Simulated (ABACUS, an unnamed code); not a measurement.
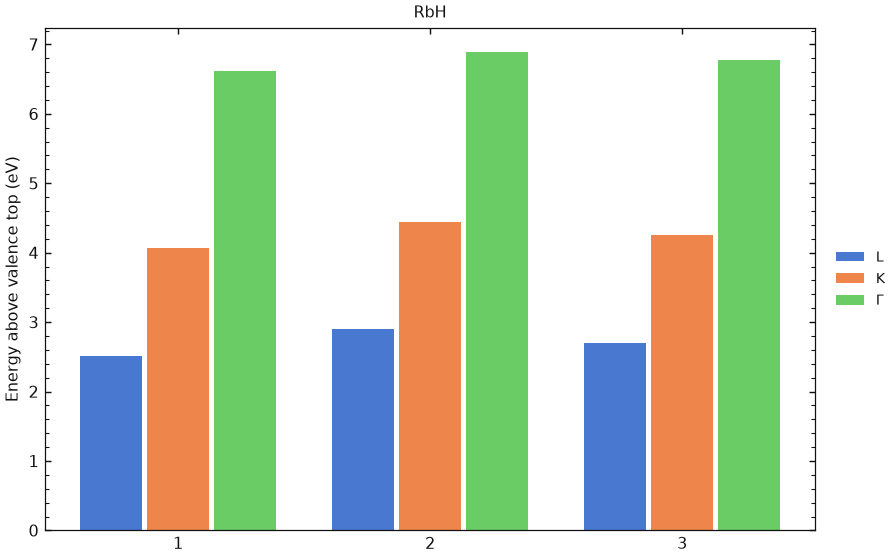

Lowest conduction level at each named k point, counted from the valence-band top at L, by several methods on one cell of rocksalt RbH, space group Fm-3m, 2 atoms in the primitive cell, volume scaled by a factor 0.96; cubic a = 5.955 Å. All runs are without spin-orbit coupling and carry no moments.

Q: Which column is which method? They are LDA, PBE and PBEsol.

A: 1 is LDA; 2 is PBE; 3 is PBEsol.

```
method      program  L (eV)  K (eV)  Γ (eV)
   LDA  unnamed LAPW    2.51    4.07    6.62
PBEsol       ABACUS    2.70    4.26    6.78
   PBE       ABACUS    2.90    4.44    6.89
```

Q: Do the methods agree on which of these conduction levels is lowest?

A: Yes: all put it at L.

Settings. LDA: all-electron LAPW, 8×8×8 k mesh, Fermi-Dirac smearing of 0.05 eV (unnamed code). PBEsol: PseudoDojo NC SR 0.4.1 PBEsol standard, 8×8×8 k mesh, 993 eV cutoff, Fermi-Dirac smearing of 0.05 eV (ABACUS 3.10.1). PBE: PseudoDojo NC SR 0.4.1 PBE standard, 8×8×8 k mesh, 993 eV cutoff, Fermi-Dirac smearing of 0.05 eV (ABACUS 3.10.1).

The runs come from different programs, which adds differences of its own. LDA, GGA and most meta-GGA functionals understate gaps.

Timing: 3 timed runs behind this (inputs of 2 atoms) needed 2 to 6.6 s of wall time each, on 1 to 4 threads or MPI ranks of various AMD EPYC and Intel Xeon processors. The hosts were shared, so the times are rough. The unnamed code was a development build.
